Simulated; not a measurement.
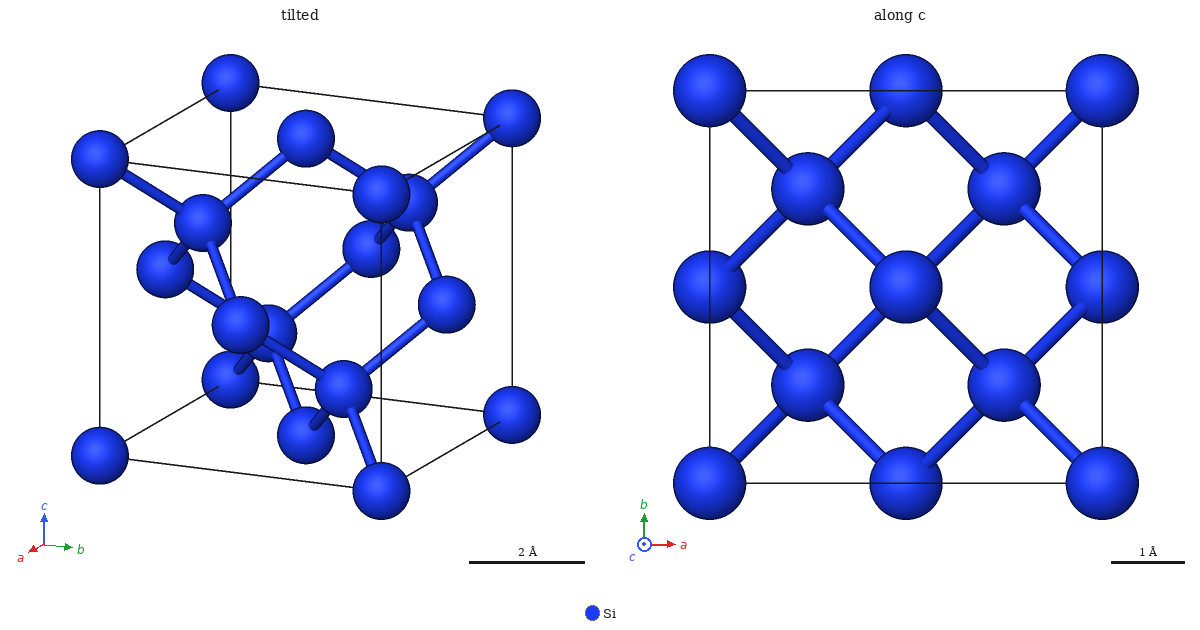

View slightly off an axis and along the c axis, drawn as a ball-and-stick model. The drawn cell (a repeat of the simulation cell) is drawn as a box.

Si, a = 5.444 Å, b = 5.444 Å, c = 5.404 Å, α = 90.00°, β = 90.00°, γ = 90.00°. Strictly the space group is I4_1/amd (No. 141, within 0.01 Å). It is a distorted form of a face-centred cubic structure, space group Fd-3m (No. 227) within 0.25 Å: diamond. The cell started as a structure listed in the Materials Project. The cell was then strained or its atoms displaced on purpose. It went into a calculation with the program.

This one geometry was computed with an electronic-structure code (DFT, plane waves, PAW) at three levels of theory: HSE06, PBE and r2SCAN. It was relaxed with r2SCAN and then strained.

> How does the band gap change with the level of theory?

PBE: a gap of 0.49 eV, indirect; r2SCAN: a gap of 0.67 eV, indirect; HSE06: a gap of 1.05 eV, indirect.

> Collect the results in a table.

| level | cutoff (eV) | k-mesh of the run's cell | gap (eV) | pressure (GPa) |
| --- | --- | --- | --- | --- |
| HSE06 | 420 | 6×6×6 | 1.05 | 0.5 |
| PBE | 420 | 8×8×8 | 0.49 | 2.0 |
| r2SCAN | 500 | 8×8×8 | 0.67 | 0.7 |

Gaps are taken on the k-mesh, the band path or extra points of each run.

Wall times with 2 atoms in the input: PBE single point, 1.2 s; r2SCAN single point, 2.3 s; HSE06 single point, 15 s. They ran on 4 threads of Arm Neoverse V2. The times give a sense of scale, and aren't a controlled comparison. The hosts were shared with other jobs. The program was a development build.
